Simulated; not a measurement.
# Calculations on C

Part 1: Relaxation

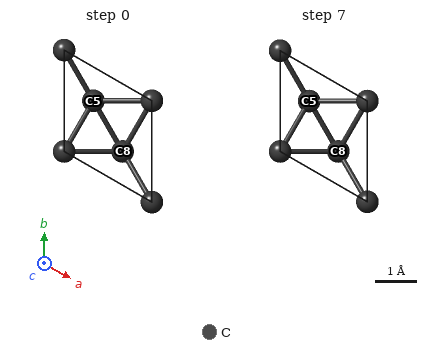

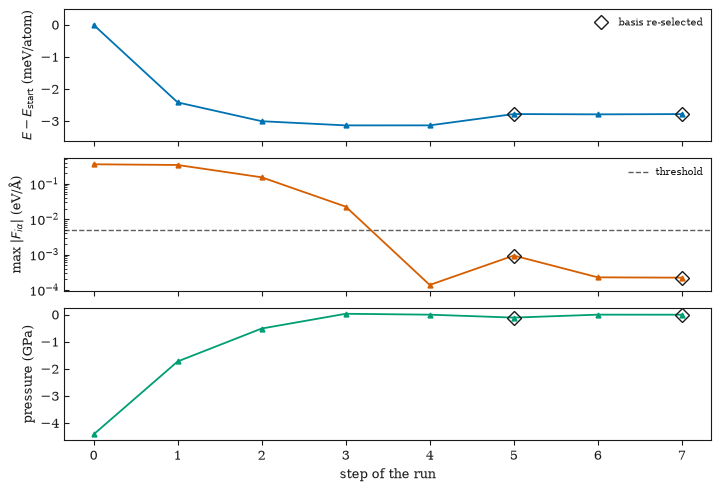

First and last geometry of a relaxation of solid C (set up in R-3m), with the history of the run. Style: ball-and-stick. Shown: the conventional cell (3 times the calculation's cell), along the c axis. Lengths and directions refer to the drawn axes.

These are results of DFT PBEsol, scalar-relativistic, plane waves, PAW, not measurements.

Input file:
```yaml
crystal:
  lattice:
    - [1.2610515868, 0.7280684731, 10.29643]
    - [-1.2610515868, 0.7280684731, 10.29643]
    - [0.0, -1.4561369462, 10.29643]
  atoms:
    - { symbol: C, position: [0.025, 0.025, 0.025] }
    - { symbol: C, position: [0.975, 0.975, 0.975] }
    - { symbol: C, position: [0.1083, 0.1083, 0.1083] }
    - { symbol: C, position: [0.8917, 0.8917, 0.8917] }
    - { symbol: C, position: [0.1583, 0.1583, 0.1583] }
    - { symbol: C, position: [0.8417, 0.8417, 0.8417] }
    - { symbol: C, position: [0.375, 0.375, 0.375] }
    - { symbol: C, position: [0.625, 0.625, 0.625] }
    - { symbol: C, position: [0.425, 0.425, 0.425] }
    - { symbol: C, position: [0.575, 0.575, 0.575] }
basis:
  ecutwfc: 420
kpoints:
  mp_grid: { grid: [12, 12, 12] }
hamiltonian:
  xc: pbesol
scf:
  occupations: { method: gaussian, width: 0.02 }
output:
  forces: true
  stress: true
  eigenvalues: true
  write_density: true
  write_potential: true
  elf: true
  volumetric_format: npy
relax:
  adjacent_minimum: "off"
  f_tol: 0.005
  max_steps: 80
  cell: { stress_tol: 0.05 }
```

Command:
```bash
dft run input.yaml --threads 2 --pin off --max-ram 5120MiB --backend cpu --events-out ev --progress --plain --runs-dir out
```

> What do the curves and the structures tell?

It converged. After 5 accepted moves (7 points after the start) the energy has fallen by 2.8 meV per atom. Largest force component: 0.36 eV/Å at the start, 0.00022 eV/Å at the end. The pressure goes from −4.42 to 0.00 GPa. At 2 points the geometry stayed and the basis and grid were re-selected for the new cell (energy shift of 0.4 meV per atom at most each time). The largest moves relative to the cell, 0.012 Å, are those of C3 and C4. C3 goes along +c. The drawn cell changes as follows: a = b 2.522 → 2.507 Å (−0.6 %), c 30.889 → 30.950 Å (+0.2 %); the volume changes by −1.0 %. Among the contacts that change: C7–C9 1.544 → 1.562 Å, C5–C6 1.545 → 1.536 Å, C1–C2 1.544 → 1.536 Å. The space group stays R-3m (No. 166).

```json
{"step": "0", "E − E(0), meV/atom": "0.00", "largest force component, eV/Å": "0.3564", "pressure, GPa": "-4.42", "volume, Å³/atom": "5.672", "note": ""}
{"step": "1", "E − E(0), meV/atom": "-2.42", "largest force component, eV/Å": "0.3406", "pressure, GPa": "-1.73", "volume, Å³/atom": "5.637", "note": ""}
{"step": "2", "E − E(0), meV/atom": "-3.00", "largest force component, eV/Å": "0.1529", "pressure, GPa": "-0.51", "volume, Å³/atom": "5.622", "note": ""}
{"step": "3", "E − E(0), meV/atom": "-3.13", "largest force component, eV/Å": "0.0227", "pressure, GPa": "0.03", "volume, Å³/atom": "5.616", "note": ""}
{"step": "4", "E − E(0), meV/atom": "-3.13", "largest force component, eV/Å": "0.0001", "pressure, GPa": "0.00", "volume, Å³/atom": "5.616", "note": ""}
{"step": "5", "E − E(0), meV/atom": "-2.78", "largest force component, eV/Å": "0.0009", "pressure, GPa": "-0.11", "volume, Å³/atom": "5.616", "note": "same geometry, new basis"}
{"step": "6", "E − E(0), meV/atom": "-2.79", "largest force component, eV/Å": "0.0002", "pressure, GPa": "0.00", "volume, Å³/atom": "5.615", "note": ""}
{"step": "7", "E − E(0), meV/atom": "-2.78", "largest force component, eV/Å": "0.0002", "pressure, GPa": "0.00", "volume, Å³/atom": "5.615", "note": "same geometry, new basis"}
```

Part 2: Relaxation

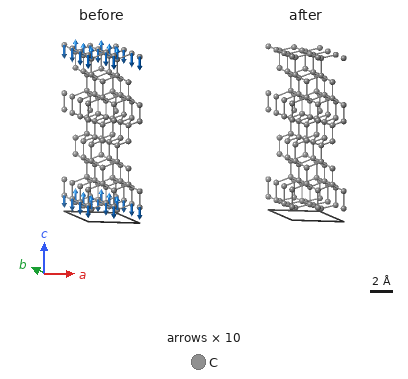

The structure of a slab of composition C (cut from the R-3m phase) before (left) and after (right) a relaxation, at one scale. The blue arrows give the displacements, 10 times their true length.

Style: ball-and-stick. Shown: the 2 × 3 repeat of the cell, outlined in the plane, without the vacuum, slightly off an axis.

Case: (0 0 1) slab, atoms relaxed. The slab is the (0 0 1) face of C.

Theory: DFT PBEsol, scalar-relativistic, plane waves, PAW.

The input:
```yaml
crystal:
  lattice:
    - [2.5068463377, 0.0, 0.0]
    - [-1.2534231689, 2.1709926118, 0.0]
    - [0.0, 0.0, 29.9393240022]
  atoms:
    - { symbol: C, position: [0.3333333333, 0.6666666667, 0.250506658] }
    - { symbol: C, position: [0.0, 0.0, 0.2677738495] }
    - { symbol: C, position: [0.0, 0.0, 0.3191271052] }
    - { symbol: C, position: [0.6666666667, 0.3333333333, 0.3362900195] }
    - { symbol: C, position: [0.6666666667, 0.3333333333, 0.3876432751] }
    - { symbol: C, position: [0.3333333333, 0.6666666667, 0.4049104666] }
    - { symbol: C, position: [0.3333333333, 0.6666666667, 0.457068086] }
    - { symbol: C, position: [0.6666666667, 0.3333333333, 0.4743407269] }
    - { symbol: C, position: [0.6666666667, 0.3333333333, 0.5256592731] }
    - { symbol: C, position: [0.0, 0.0, 0.542931914] }
    - { symbol: C, position: [0.0, 0.0, 0.5950895334] }
    - { symbol: C, position: [0.6666666667, 0.3333333333, 0.6123567249] }
    - { symbol: C, position: [0.6666666667, 0.3333333333, 0.6637099805] }
    - { symbol: C, position: [0.3333333333, 0.6666666667, 0.6808728948] }
    - { symbol: C, position: [0.3333333333, 0.6666666667, 0.7322261505] }
    - { symbol: C, position: [0.0, 0.0, 0.749493342] }
basis:
  ecutwfc: 420
kpoints:
  mp_grid: { grid: [12, 12, 1] }
hamiltonian:
  xc: pbesol
scf:
  occupations: { method: gaussian, width: 0.05 }
output:
  forces: true
  eigenvalues: true
  write_density: true
  write_potential: true
  elf: true
  volumetric_format: npy
relax:
  adjacent_minimum: "off"
  f_tol: 0.02
  max_steps: 60
efield:
  axis: 3
  dipole_correction: true
  ramp_width: 0.04
```

Command:
```bash
dft run input.yaml --threads 2 --pin off --max-ram 5120MiB --backend cpu --events-out ev --progress --plain --runs-dir out
```

Summarise the run.

The largest moves, 0.13 Å, are those of C1 and C16. C1 goes along the normal (+c). The lattice vectors keep their values. Near-neighbour distances that change, for instance: C14–C15 1.537 → 1.672 Å, C15–C16 1.537 → 1.471 Å, C12–C13 1.537 → 1.552 Å, C13–C14 1.536 → 1.527 Å. Among the angles between lasting bonds that change: C14–C15–C16 109.7° → 100.3°, C16–C15–C16 109.3° → 116.9°. After 4 accepted moves (5 points after the start) the energy has fallen by 1.118 eV per cell of the calculation. The largest force component goes from 4.8 to 0.0092 eV/Å. 1 step only repeated the SCF at the same geometry.

Part 3: A change

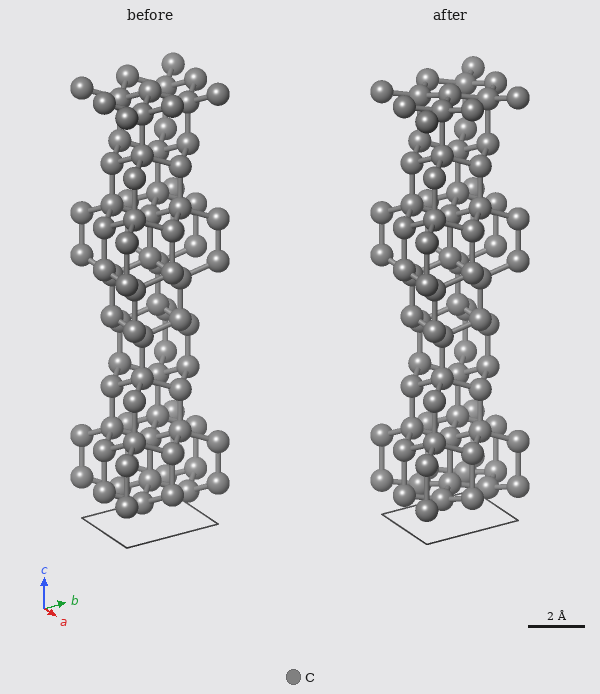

Left: a (0 0 1) slab of C as cut from the relaxed bulk. Right: the same structure after one change, at the same scale. A ball-and-stick model of the 2 × 2 repeat of the cell, outlined in the plane, without the vacuum, seen slightly off an axis.

Theory: DFT PBEsol, scalar-relativistic, plane waves, PAW. (plane-wave cutoff 420 eV; occupations gaussian; no spin polarisation) The k-mesh is chosen for each cell (12×12×12, 12×12×1). Smearing widths differ between the runs.

The atoms of the slab are relaxed at the bulk's in-plane cell.

And its effect?

The surface energy (mean of the two faces) falls from 7.71 to 6.05 J/m². The top spacing, between the C and C planes, goes from 0.52 to 0.26 Å (−49.2 %), the bottom one (C to C) from 0.52 to 0.26 Å (−49.2 %). The cell doesn't change. The largest moves relative to the structure's centre, 0.13 Å, are those of C atoms. Near-neighbour distances before and after: C–C 1.537 → 1.471 to 1.672 Å.

Wall-clock times, where recorded: PBEsol single point (2 runs, 10 to 16 atoms), 13 to 14 s each on 2 threads of Intel Xeon Platinum 8259CL (Skylake/Cascade Lake); PBEsol relaxation (16 atoms), 57 s on 2 threads of Intel Xeon Platinum 8259CL (Skylake/Cascade Lake); PBEsol cell relaxation (10 atoms), 2.6 min on 2 threads of Intel Xeon at 2.7 GHz. This isn't a like-for-like benchmark. The hosts were shared, and the program was a development build.
